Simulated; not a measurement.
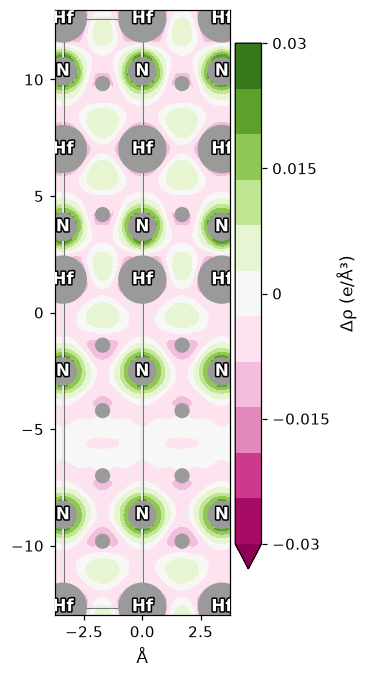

Hf3N4: difference of two self-consistent densities at the same geometry, ρ(r2SCAN) − ρ(PBE), on the (010) plane of the conventional cell. Grey discs cover the cores, where the PAW densities can't be compared. Cores are masked to 1.0 Å (Hf) and 0.6 Å (N).

Space group R-3m. The cell comes from a database of computed structures, not from a measurement.

Both runs: unnamed code, scalar-relativistic, plane waves and PAW, same cutoff, k-points and PAW files (made with PBE).

### How does the change of level move the electrons?

Against PBE, and outside the masked cores, the largest gain lies at the edge of the masked core of N, and the largest loss lies at the edge of the masked core of Hf. Bader charges are Hf +2.31 and N −1.81 to −1.66 e with PBE and Hf +2.41 and N −1.89 to −1.73 e with r2SCAN. At this volume the pressure is 2 GPa with PBE and −2 GPa with r2SCAN. The gap on the mesh is 1.13 eV with PBE and 1.44 eV with r2SCAN.

Cost: of two timed runs behind this (inputs of 7 atoms), the shorter took 39 s of wall time and the longer 49 s, on 2 threads of Intel Xeon 6975P-C (Granite Rapids). The hosts were shared, and the program was a development build.
